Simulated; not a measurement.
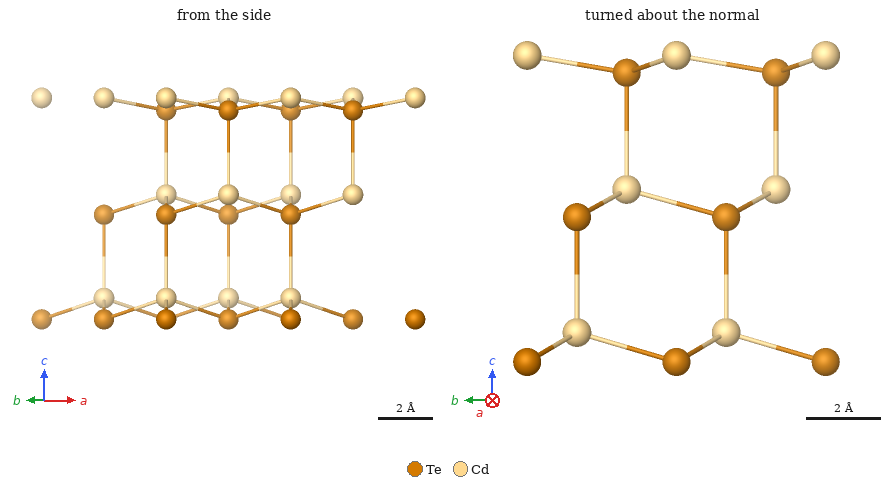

A ball-and-stick picture of a periodic slab, seen from the side and turned about the normal. The surface normal points up in side views; the vacuum is left out. 2×2 cells are drawn in the plane, with atoms at the edges repeated.

The cell holds 3 Cd, 3 Te. The slab was cut from bulk CdTe (F-43m).

Read the thickness off the scale bar.

Answer. About 8 Å from the lowest to the highest atom.

Along which plane was the crystal cut?

Answer. (1 1 1).

The numbers come from DFT PBE, scalar-relativistic, plane waves, PAW, using E_cut = 420 eV, k-points on a 9×9×1 grid, Gaussian smearing of 0.05 eV, no spin polarisation.

Give the work function of each face.

Answer. 2.94 eV at the top and 5.95 eV at the bottom.

The initial geometry was a structure as deposited in the Crystallography Open Database, from which, or from its relaxed cell, a slab was cut. The atoms were relaxed in a fixed cell with the program, DFT PBE, scalar-relativistic, plane waves, PAW.

The PBE relaxation behind this (6 atoms in its input) took 5.3 min on one thread of Intel Xeon at 2.5 GHz (Skylake/Cascade Lake), with a peak memory of 0.72 GiB. The host was shared, so the time is rough. The program was a development build.
